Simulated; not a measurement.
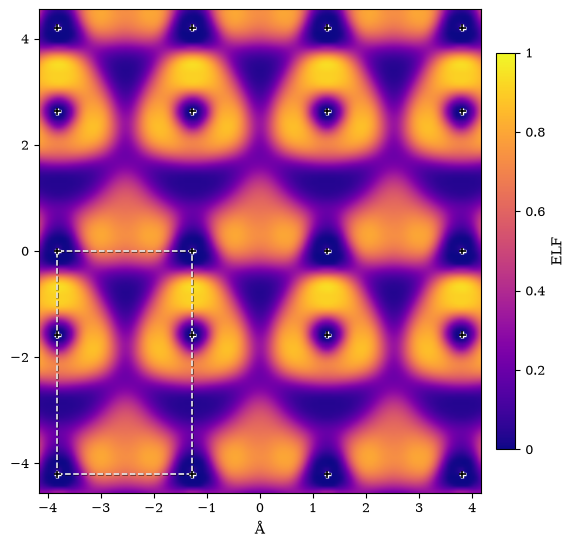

The ELF on a plane through atoms (crosses mark nuclei in the plane).

These are results of an electronic-structure code, DFT r2SCAN, scalar-relativistic, plane waves, PAW, not measurements.

Candidates:
A. Ta, a = 3.20 Å, b = 3.20 Å, c = 3.25 Å, α = 90.00°, β = 90.00°, γ = 90.00°. Space group I4/mmm; changed on purpose from its base cell (strain -0.030 along x and y, -0.015 along z, atoms carried along); computed pressure about 18 GPa in this cell; computed without spin polarisation.
B. BN, a = 2.54 Å, b = 2.54 Å, c = 4.21 Å, α = 90.00°, β = 90.00°, γ = 120.00°. Space group P6₃mc; a cell that goes back to a database of computed crystals (as listed there, or changed since), not necessarily the ambient phase.
C. Si, a = 5.12 Å, b = 5.12 Å, c = 2.66 Å, α = 90.00°, β = 90.00°, γ = 90.00°. Space group I4₁/amd; a structure from a database of computed crystals, not necessarily the ambient phase; changed on purpose from its base cell (strain +0.080 along x and y, +0.000 along z, atoms carried along); computed pressure about −11 GPa in this cell.

**Which system is this?**

Candidate B: BN on the (010) plane of the conventional cell, which holds B and N. B–N (1.58 Å): the ELF peaks at about 0.95 between the atoms; a shared but strongly polarised pair.

Wall-clock times: r2SCAN cell relaxation (4 atoms), 15 s on one thread of Intel Xeon 6975P-C (Granite Rapids); r2SCAN single point (2 runs), 40 to 67 s each on one thread of Intel Xeon at 2.5 GHz (Skylake/Cascade Lake). Each time covers all that its run computed. The hosts were shared, so the times are rough. The program was a development build.
